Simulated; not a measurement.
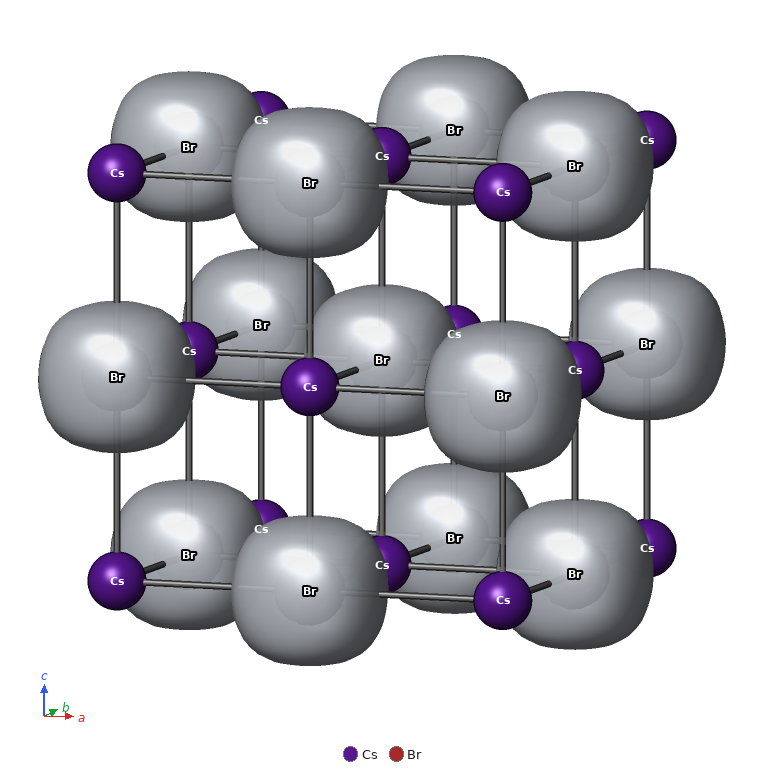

Figure. CsBr. Isosurface of the ELF at 0.7 (grey), seen slightly off an axis. Only the valence region is drawn (cores and ρ < 0.01 e/Å³ removed). Sticks mark near contacts.

Space group Fm-3m; a structure from a database of computed crystals, not necessarily the ambient phase.

Theory: Kohn-Sham DFT of a periodic cell, PBE, built-in PAW.

In a PAW calculation such maps are meaningful between the atoms, not at the nuclei.

> Identify the bonds, lone pairs and shells in this picture.

The surface consists of four regions wrapped around Br (the valence shell of each), counted in one cell of 8 atoms. Regions shared between cells count once. Along the contacts the grid gives the following. Cs–Br (3.69 Å): the ELF is about 0.05 at the midpoint: a closed-shell, largely ionic contact.

> Does the calculation make it a metal, or give it a gap?

It is gapped, with a Kohn–Sham gap of 4.3 eV on the k-point mesh (the band edges may lie off the mesh, which would make the gap smaller).

Time and hardware: the PBE cell relaxation behind this (2 atoms in its input) took 2.9 s of wall time on 2 threads of Arm Neoverse V2, with a peak memory of 0.35 GiB. The host was shared, and the program was a development build.
